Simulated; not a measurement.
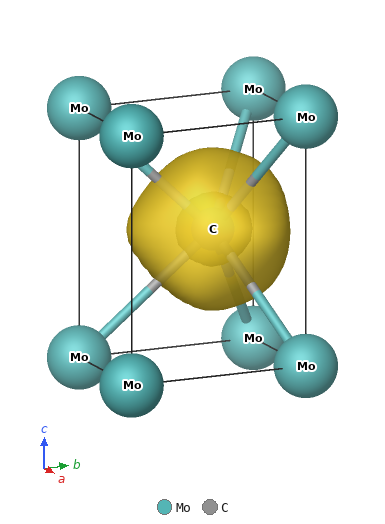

The picture shows: MoC. Isosurface of the ELF at 0.6 (yellow), seen slightly off an axis. Core shells and regions of very low density are left out. Sticks mark near contacts.

Space group P-6m2; a structure from a database of computed crystals, not necessarily the ambient phase; changed on purpose from its base cell (strained, and its atoms moved where the space group lets them); computed pressure about −12 GPa in this cell; computed without spin polarisation.

Theory: DFT PBEsol, scalar-relativistic, plane waves, PAW.

Core electrons are frozen (PAW), and the valence fields are smoothed inside the atomic spheres.

Question: Identify the bonds, lone pairs and shells in this picture.

Answer: The surface consists of one region wrapped around C (its valence shell), counted in one cell of 2 atoms. Regions shared between cells count once.

Values along some short contacts:
Mo–C (2.22 Å): the ELF peaks at about 0.80 in the valence shell of C, 0.7 Å from its nucleus, and is about 0.30 at the midpoint.

Cost: the PBEsol single point behind this (2 atoms in its input) took 16 s of wall time on one thread (processor not recorded). Launch command: `dft run input.yaml --threads 1 --pin off --max-ram 1331MiB --backend cpu --events-out ev --progress --plain --runs-dir out`. The program was a development build.
